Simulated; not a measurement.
**Two runs on AlN**

System: AlN (2 atoms in the cell).
Method of run 1: DFT, r2SCAN, plane waves, PAW, no spin polarisation.

The structure derives from a Materials Project entry. Text and figures count atoms from 1; the logs count them from 0 in places.

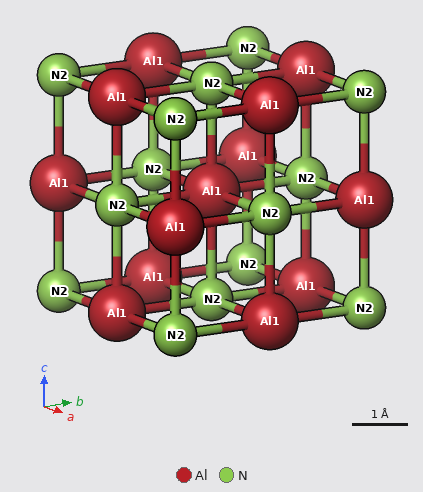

**Figure 1.** The structure as given in the input (ball-and-stick view of the cell 4 times as large as that of the calculation, set on its symmetry axes, seen at an oblique angle; atoms are numbered from 1 in the order of the input).

### Input file, run 1
```yaml
crystal:
  lattice:
    - [0.0, 2.034518, 2.034518]
    - [2.034518, 0.0, 2.034518]
    - [2.034518, 2.034518, 0.0]
  atoms:
    - { symbol: Al, position: [0.5, 0.5, 0.5] }
    - { symbol: "N", position: [0.0, 0.0, 0.0] }
basis:
  ecutwfc: 500
kpoints:
  mp_grid: { grid: [10, 10, 10] }
hamiltonian:
  xc: r2scan
scf:
  occupations: { method: gaussian, width: 0.05 }
  n_extra_bands: 1
output:
  forces: true
  eigenvalues: true
  stress: true
```

Launched with:
```bash
dft run input.yaml --threads 1 --pin off --max-ram 2560MiB --backend cpu --events-out ev --progress --plain --runs-dir out
```

Hardware: 1 thread of Arm Neoverse V2, 112 GiB of memory available, shared host.

### Output, shortened to warnings, some set-up lines, iterations and results (run 1)
```
Basis set: ecut = 500 eV, 411 PW (Γ), exchange–correlation on 96×96×96 points (64 copies of the dense FFT grid, shifted against one another)
Symmetry: 48 space group operations
k-points: 47 of 1000
Initial density: superposition of atomic densities (neutral atoms: chi_scale 0, normalization atom), corrected by the library's trained network
[...]
SCF iter   1: F=—  HF=-928.011483 eV  |F-HF|=—  |Δ(HF+E_count)|=         —  Δρ=7.58e-3  dr2=1.00e-2  dr2_τ=1.57e-1  ethr=1.77e-3  ⟨swp⟩=4.4  Hψ=2092  notcnv=0
SCF iter   2: F=—  HF=-928.140568 eV  |F-HF|=—  |Δ(HF+E_count)|=   1.29e-1  Δρ=5.43e-3  dr2=3.07e-3  dr2_τ=1.02e-4  ethr=1.25e-4  ⟨swp⟩=2.3  Hψ=862  notcnv=0
SCF iter   3: F=—  HF=-928.141114 eV  |F-HF|=—  |Δ(HF+E_count)|=   5.46e-4  Δρ=1.04e-3  dr2=1.92e-4  dr2_τ=8.92e-6  ethr=3.84e-5  ⟨swp⟩=2.1  Hψ=449  notcnv=0
SCF iter   4: F=—  HF=-928.141119 eV  |F-HF|=—  |Δ(HF+E_count)|=   5.63e-6  Δρ=3.88e-4  dr2=2.84e-5  dr2_τ=3.07e-6  ethr=2.39e-6  ⟨swp⟩=2.0  Hψ=420  notcnv=0
SCF iter   5: F=—  HF=-928.141116 eV  |F-HF|=—  |Δ(HF+E_count)|=   3.14e-6  Δρ=1.16e-4  dr2=2.52e-6  dr2_τ=2.85e-8  ethr=3.55e-7  ⟨swp⟩=2.3  Hψ=412  notcnv=0
SCF iter   6: F=—  HF=-928.141116 eV  |F-HF|=—  |Δ(HF+E_count)|=   1.16e-7  Δρ=2.35e-5  dr2=1.04e-7  dr2_τ=1.13e-9  ethr=3.16e-8  ⟨swp⟩=2.5  Hψ=400  notcnv=0
SCF iter   7: F=-928.141116 eV  HF=-928.141116 eV  |F-HF|=4.18e-10  |Δ(HF+E_count)|=   6.92e-9  Δρ=2.23e-6  dr2=9.28e-10  dr2_τ=1.12e-11  ethr=1.25e-9  ⟨swp⟩=4.4  Hψ=1043  …
SCF 1 converged in 7 iterations: F = -928.141116 eV  dr2 = 9.28e-10
SCF converged after 7 iterations
Free energy (F): -928.141116 eV
Harris-Foulkes:  -928.141116 eV  (|F-HF|=4.18e-10)
Internal energy: -928.141116 eV  (E = F + TS)
E sigma→0 (E₀):  -928.141116 eV
Fermi energy:    13.414944 eV
--- Per-component energies (eV) ---
  E_band       = 33.538995
  E_kinetic    = 163.146800
  E_local      = -171.845982  (includes V_loc(G=0)·N_el)
  E_nonlocal   = 52.857090
  E_hartree    = 63.379680
  E_xc         = -99.921560
  E_vxc        = -120.766324  (∫ρ·V_xc dr)
  E_paw        = -601.995553  (= ΣΔE_a)
  E_vpaw       = -23.061042  (= ΣTr[D̂ρ^β])
  E_aug_tail   = 0.000015  (compensation charges beyond the density's cutoff)
  E_vtau       = 6.449514  (kinetic-family band-sum trace: ∫τ·v_τ [+ j·A + Jᵃ·Aᵃ] dr)
  E_ewald      = -333.671934
  E_core_change = -0.089673  (= ΣΔE_core)
  E_smearing   = -0.000000  (= −TS)
  E_closure    = -0.000000  (closes the sum)
  Σ components = -928.141116   (vs F -928.141116, Δ=0.00e0)
--- Forces (eV/Å), atoms counted from 1 ---
  atom   1  Al     0.00000000     0.00000000     0.00000000
  atom   2  N     -0.00000000     0.00000000    -0.00000000
  max |Σ_I F_I| component: 3.78e-31 eV/Å
--- Stress (GPa, compression-positive) ---
       -6.111670      -0.000000      -0.000000
        0.000000      -6.111670      -0.000000
        0.000000       0.000000      -6.111670
  P = ⅓ Tr σ = -6.1117 GPa (-61.117 kbar)
```

The input of run 2 differs as follows (lines with − go, lines with + come):
```diff
-  n_extra_bands: 1
```

How does run 2 compare with run 1?

Both reach the same energy, so the change doesn't alter the result. The SCF takes 6 iterations against 7.

### Output, shortened to warnings, some set-up lines, iterations and results (run 2)
```
Basis set: ecut = 500 eV, 411 PW (Γ), exchange–correlation on 96×96×96 points (64 copies of the dense FFT grid, shifted against one another)
Symmetry: 48 space group operations
k-points: 47 of 1000
Initial density: superposition of atomic densities (neutral atoms: chi_scale 0, normalization atom), corrected by the library's trained network
[...]
SCF iter   1: F=—  HF=-928.011477 eV  |F-HF|=—  |Δ(HF+E_count)|=         —  Δρ=7.63e-3  dr2=1.02e-2  dr2_τ=1.58e-1  ethr=1.77e-3  ⟨swp⟩=4.6  Hψ=2639  notcnv=0
SCF iter   2: F=—  HF=-928.140567 eV  |F-HF|=—  |Δ(HF+E_count)|=   1.29e-1  Δρ=5.41e-3  dr2=2.99e-3  dr2_τ=1.09e-4  ethr=1.27e-4  ⟨swp⟩=2.6  Hψ=1160  notcnv=0
SCF iter   3: F=—  HF=-928.141106 eV  |F-HF|=—  |Δ(HF+E_count)|=   5.39e-4  Δρ=8.33e-4  dr2=1.19e-4  dr2_τ=8.34e-6  ethr=3.73e-5  ⟨swp⟩=2.3  Hψ=722  notcnv=0
SCF iter   4: F=—  HF=-928.141118 eV  |F-HF|=—  |Δ(HF+E_count)|=   1.21e-5  Δρ=3.47e-4  dr2=2.27e-5  dr2_τ=2.05e-6  ethr=1.49e-6  ⟨swp⟩=2.0  Hψ=561  notcnv=0
SCF iter   5: F=—  HF=-928.141116 eV  |F-HF|=—  |Δ(HF+E_count)|=   2.02e-6  Δρ=9.40e-5  dr2=1.63e-6  dr2_τ=2.48e-8  ethr=2.84e-7  ⟨swp⟩=2.3  Hψ=548  notcnv=0
SCF iter   6: F=-928.141116 eV  HF=-928.141116 eV  |F-HF|=2.47e-8  |Δ(HF+E_count)|=   6.82e-9  Δρ=1.93e-5  dr2=6.95e-8  dr2_τ=8.15e-10  ethr=1.25e-9  ⟨swp⟩=2.9  Hψ=1718  …
SCF 1 converged in 6 iterations: F = -928.141116 eV  dr2 = 6.95e-8
SCF converged after 6 iterations
Free energy (F): -928.141116 eV
Harris-Foulkes:  -928.141116 eV  (|F-HF|=2.47e-8)
Internal energy: -928.141116 eV  (E = F + TS)
E sigma→0 (E₀):  -928.141116 eV
Fermi energy:    13.414828 eV
--- Per-component energies (eV) ---
  E_band       = 33.537459
  E_kinetic    = 163.148012
  E_local      = -171.849033  (includes V_loc(G=0)·N_el)
  E_nonlocal   = 52.857604
  E_hartree    = 63.381425
  E_xc         = -99.921743
  E_vxc        = -120.766641  (∫ρ·V_xc dr)
  E_paw        = -601.995789  (= ΣΔE_a)
  E_vpaw       = -23.061285  (= ΣTr[D̂ρ^β])
  E_aug_tail   = 0.000015  (compensation charges beyond the density's cutoff)
  E_vtau       = 6.449561  (kinetic-family band-sum trace: ∫τ·v_τ [+ j·A + Jᵃ·Aᵃ] dr)
  E_ewald      = -333.671934
  E_core_change = -0.089673  (= ΣΔE_core)
  E_smearing   = -0.000000  (= −TS)
  E_closure    = 0.000000  (closes the sum)
  Σ components = -928.141116   (vs F -928.141116, Δ=0.00e0)
--- Forces (eV/Å), atoms counted from 1 ---
  atom   1  Al     0.00000000    -0.00000000    -0.00000000
  atom   2  N     -0.00000000     0.00000000     0.00000000
  max |Σ_I F_I| component: 7.40e-32 eV/Å
--- Stress (GPa, compression-positive) ---
       -6.112011      -0.000000      -0.000000
        0.000000      -6.112011       0.000000
       -0.000000      -0.000000      -6.112011
  P = ⅓ Tr σ = -6.1120 GPa (-61.120 kbar)
```

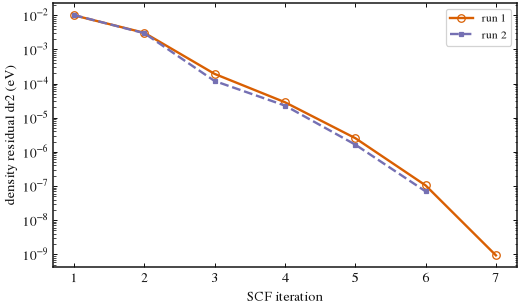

**Figure 2.** Convergence of the two runs: density residual dr2 against the SCF iteration. Run 1 takes 7 iterations in all, and run 2 takes 6.

### The two runs side by side

```tsv
quantity	run 1	run 2
outcome	converged	converged
free energy per atom (eV)	−464.0706	−464.0706
gap on the mesh (eV)	5.29	5.29
pressure (GPa)	−6.11	−6.11
largest force (eV/Å)	0.000	0.000
SCF iterations	7	6
irreducible k-points	47	47
plane waves at Γ	411	411
wall time (shared host)	1.5 s	1.4 s
```

For both runs: The cell is under a tension of 6.1 GPa at this level, so it is not at its volume of zero pressure.
